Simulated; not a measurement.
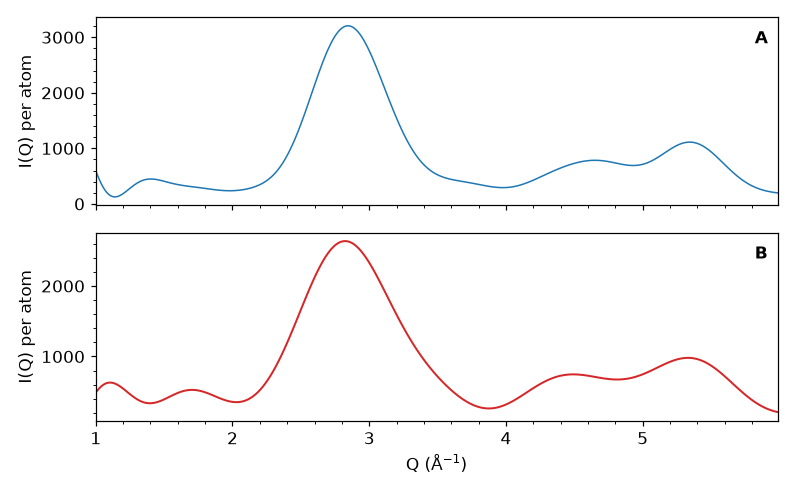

X-ray scattering of spheres cut from the crystal structure of Pd (P6_3/mmc, a = 2.754 Å, b = 2.754 Å, c = 9.107 Å, α = 90.00°, β = 90.00°, γ = 120.00°), calculated atom by atom with the Debye equation (B = 0.5 Å², no relaxation of the surface). Structure used: coordinates from a relaxation with the program, DFT r2SCAN, scalar-relativistic, plane waves, PAW.

### The spheres are 10 and 14 Å across. Which curve is which?

curve A: 14 Å (87 atoms); curve B: 10 Å (39 atoms). Peak widths go roughly as 2π/D, so the largest sphere has the sharpest peaks.

The r2SCAN cell relaxation behind this (4 atoms in its input) needed 2.5 min of wall time on one thread (processor not recorded). The program was a development build.
